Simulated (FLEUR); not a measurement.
System: ZrRh, space group Pm-3m (No. 221).

The given structure:
```cif
data_structure
_symmetry_space_group_name_H-M 'P 1'
_symmetry_Int_Tables_number 1
_cell_length_a 3.2827
_cell_length_b 3.2827
_cell_length_c 3.2827
_cell_angle_alpha 90.000
_cell_angle_beta 90.000
_cell_angle_gamma 90.000
_cell_volume 35.38
loop_
_atom_site_label
_atom_site_type_symbol
_atom_site_fract_x
_atom_site_fract_y
_atom_site_fract_z
_atom_site_occupancy
Rh1 Rh 0.00000 0.00000 0.00000 1
Zr1 Zr 0.50000 0.50000 0.50000 1
```

Calculation (FLEUR MaX-R8.1 (later development tree)): all-electron LAPW DFT, no spin polarisation; energies at scaled volumes of the given cell, shape and fractions fixed, counted from the fit's minimum, third-order Birch-Murnaghan fit. Level: PBE.

- k mesh: 8×8×8
- occupations: Fermi–Dirac
- smearing width: 0.05 eV
- potentials: all electron
- program settings: basis FLAPW, kmax 3.8 1/bohr

Predict the energy against volume. The volume takes the values 16.63, 16.98, 17.33, 17.69, 18.04, 18.40, 18.75 Å³/atom.

A third-order Birch–Murnaghan fit gives V0 = 17.86 Å³/atom, B0 = 166 GPa and B′ = 4.5. The energy is 50.09 meV/atom at volume 16.63 Å³/atom and 21.20 meV/atom at 18.75 Å³/atom; the lowest computed point is at volume 17.69 Å³/atom (0.81 meV/atom).

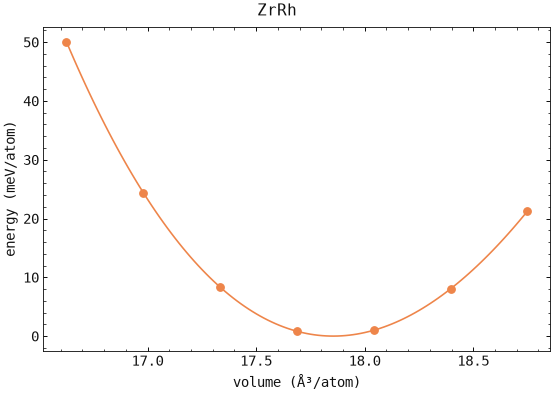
